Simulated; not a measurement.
# TiAl: 6 runs along one coordinate

System: TiAl (Pmm2, 2 atoms in the cell).
Method: DFT PBE, scalar-relativistic, plane waves, PAW, no spin polarisation.

The 6 runs differ only in the geometry, by a strain of the cell at fixed fractional positions. Against run 4, the strain is εyy = η. The structure derives from an entry of the Crystallography Open Database.

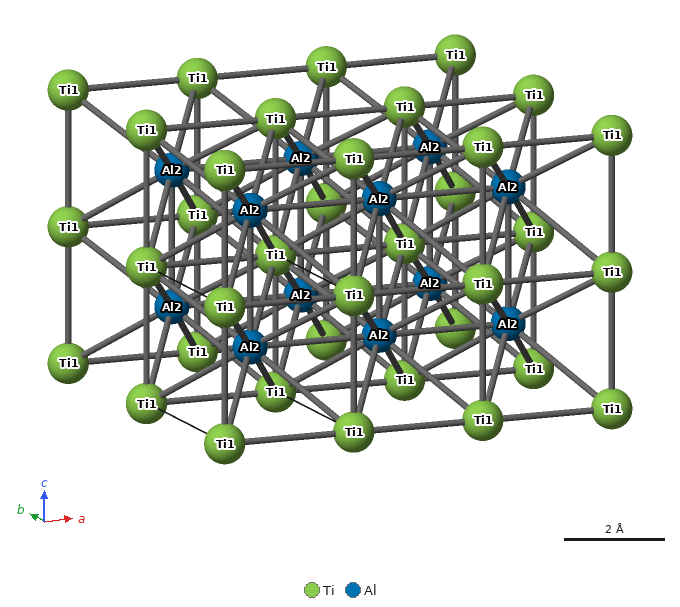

Figure 1. The structure of run 4 (ball-and-stick view of the cell of the calculation, set on other vectors, repeated 3 × 2 × 2, seen slightly off an axis; atoms are numbered from 1 in the order of the input).

**Input of run 4**
```yaml
crystal:
  lattice:
    - [2.8220029273, 0.0, 0.0]
    - [0.0, 2.8220029273, 0.0]
    - [0.0, 0.0, 4.07684145]
  atoms:
    - { symbol: Ti, position: [0.0, 0.0067113875, 0.0] }
    - { symbol: Al, position: [0.5, 0.488093563, 0.5] }
basis:
  ecutwfc: 520.0
kpoints:
  mp_grid: { grid: [16, 16, 12] }
hamiltonian:
  xc: pbe
scf:
  occupations: { method: gaussian, width: 0.15 }
output:
  forces: true
  stress: true
  eigenvalues: true
```

Command:
```bash
dft run input.yaml --threads 1 --pin off --max-ram 2048MiB --backend cpu --events-out ev --progress --plain --runs-dir out
```

Lattice vectors (Å) and fractional positions of run 4:
```
   2.822003    0.000000    0.000000
   0.000000    2.822003    0.000000
   0.000000    0.000000    4.076841
Ti  0.000000  0.006711  0.000000
Al  0.500000  0.488094  0.500000
```

Run 2 differs from it as follows:
```diff
-    - [0.0, 2.8220029273, 0.0]
+    - [0.0, 2.6902153906, 0.0]
```

**Results, with one run withheld**

| run | strain parameter η (%) | free energy per atom, from the lowest run given (meV) | pressure (GPa) |
| --- | --- | --- | --- |
| 1 | −7.0000 | 58.72 | 9.87 |
| 2 | −4.6700 | ? | ? |
| 3 | −2.3300 | 5.99 | 2.92 |
| 4 | 0.0000 | 0.00 | 0.09 |
| 5 | 2.3300 | 4.94 | −2.38 |
| 6 | 4.6700 | 19.16 | −4.54 |

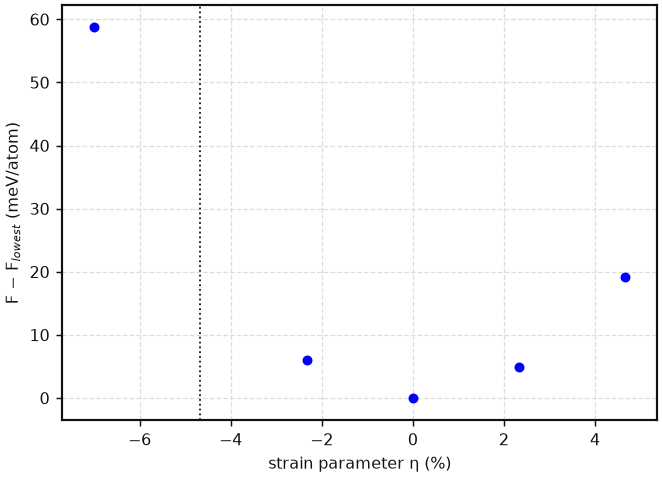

Figure 2. Free energy per atom of the runs given; the dotted line marks run 2.

Estimate the energy of run 2 from the others.

A cubic polynomial in the coordinate, fitted to the 5 runs given, misses them by at most 0.02 meV per atom. With x = η + 0.4660, it reads F = 0.24131 − 1.0513 x + 1.0481 x² − 0.024602 x³ (meV per atom). At run 2 it gives 25.01 meV per atom, and the run itself gives 24.89. The fit has its minimum at η = 0.0447 %.

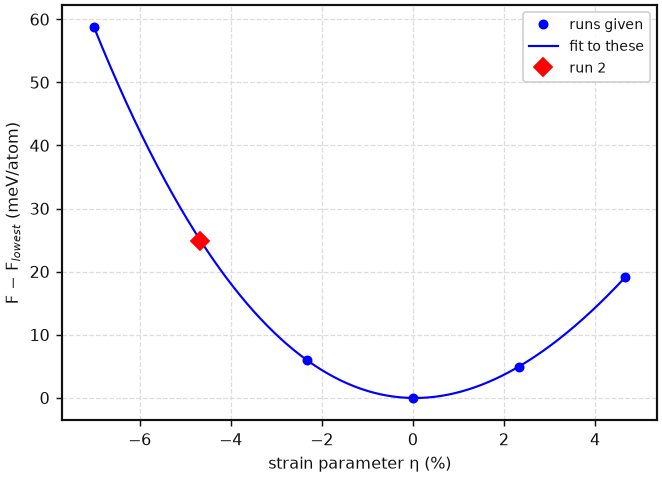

Figure 3. The fit and the withheld run.

**Output, shortened to warnings, some set-up lines, iterations and results (run 2)**
```
Basis set: ecut = 520 eV, 831 PW (Γ), exchange–correlation on 48×48×64 points (8 copies of the dense FFT grid, shifted against one another)
Symmetry: 4 space group operations
k-points: 567 of 3072 (time reversal used)
Initial density: superposition of atomic densities (neutral atoms: chi_scale 0, normalization atom), corrected by the library's trained network
[...]
SCF iter   1: F=—  HF=-3037.937505 eV  |F-HF|=—  |Δ(HF+E_count)|=         —  Δρ=4.41e-3  dr2=5.29e-3  ethr=1.77e-3  ⟨swp⟩=4.9  Hψ=33967  notcnv=0
SCF iter   2: F=—  HF=-3037.936844 eV  |F-HF|=—  |Δ(HF+E_count)|=   6.60e-4  Δρ=2.57e-3  dr2=2.42e-3  ethr=3.53e-5  ⟨swp⟩=1.0  Hψ=11340  notcnv=0
SCF iter   3: F=—  HF=-3037.936512 eV  |F-HF|=—  |Δ(HF+E_count)|=   3.32e-4  Δρ=1.98e-4  dr2=9.36e-6  ethr=1.62e-5  ⟨swp⟩=1.8  Hψ=7719  notcnv=0
SCF iter   4: F=—  HF=-3037.936502 eV  |F-HF|=—  |Δ(HF+E_count)|=   9.90e-6  Δρ=7.28e-5  dr2=1.32e-6  ethr=6.24e-8  ⟨swp⟩=2.6  Hψ=10451  notcnv=0
SCF iter   5: F=-3037.936502 eV  HF=-3037.936502 eV  |F-HF|=2.06e-9  |Δ(HF+E_count)|=   2.52e-7  Δρ=1.82e-5  dr2=5.60e-8  ethr=8.80e-9  ⟨swp⟩=2.7  Hψ=10490  notcnv=0
SCF iter   6: F=-3037.936502 eV  HF=-3037.936502 eV  |F-HF|=4.94e-10  |Δ(HF+E_count)|=   1.48e-8  Δρ=3.03e-6  dr2=1.15e-9  ethr=3.73e-10  ⟨swp⟩=2.2  Hψ=22952  notcnv=0
SCF 1 converged in 6 iterations: F = -3037.936502 eV  dr2 = 1.15e-9
SCF converged after 6 iterations
Free energy (F): -3037.936502 eV
Harris-Foulkes:  -3037.936502 eV  (|F-HF|=4.94e-10)
Internal energy: -3037.916429 eV  (E = F + TS)
E sigma→0 (E₀):  -3037.926465 eV
Entropy (-TS):   -0.020073 eV (-10.037 meV/atom)
Fermi energy:    11.625461 eV
--- Per-component energies (eV) ---
  E_band       = -154.825804
  E_kinetic    = 298.608069
  E_local      = -1063.231756  (includes V_loc(G=0)·N_el)
  E_nonlocal   = 19.445667
  E_hartree    = 459.378324
  E_xc         = -138.508203
  E_vxc        = -152.634530  (∫ρ·V_xc dr)
  E_paw        = -1515.902672  (= ΣΔE_a)
  E_vpaw       = -175.769985  (= ΣTr[D̂ρ^β])
  E_aug_tail   = 0.000057  (compensation charges beyond the density's cutoff)
  E_ewald      = -1097.705915
  E_smearing   = -0.020073  (= −TS)
  E_closure    = -0.000000  (closes the sum)
  Σ components = -3037.936502   (vs F -3037.936502, Δ=0.00e0)
--- Forces (eV/Å), atoms counted from 1 ---
  atom   1  Ti     0.00000000    -0.23821344     0.00000000
  atom   2  Al     0.00000000     0.23821581     0.00000000
  max |Σ_I F_I| component: 2.37e-6 eV/Å
--- Stress (GPa, compression-positive) ---
        3.154594       0.000000       0.000000
        0.000000      10.985471       0.000000
        0.000000       0.000000       4.398639
  P = ⅓ Tr σ = 6.1796 GPa (61.796 kbar)
```

Run times: 6 timed runs behind this (PBE single point; inputs of 2 atoms) needed 6.5 to 9.2 s of wall time each (median 7.1 s), on one thread of AMD EPYC 9R45 (Zen 5). The hosts were shared, and the program was a development build.
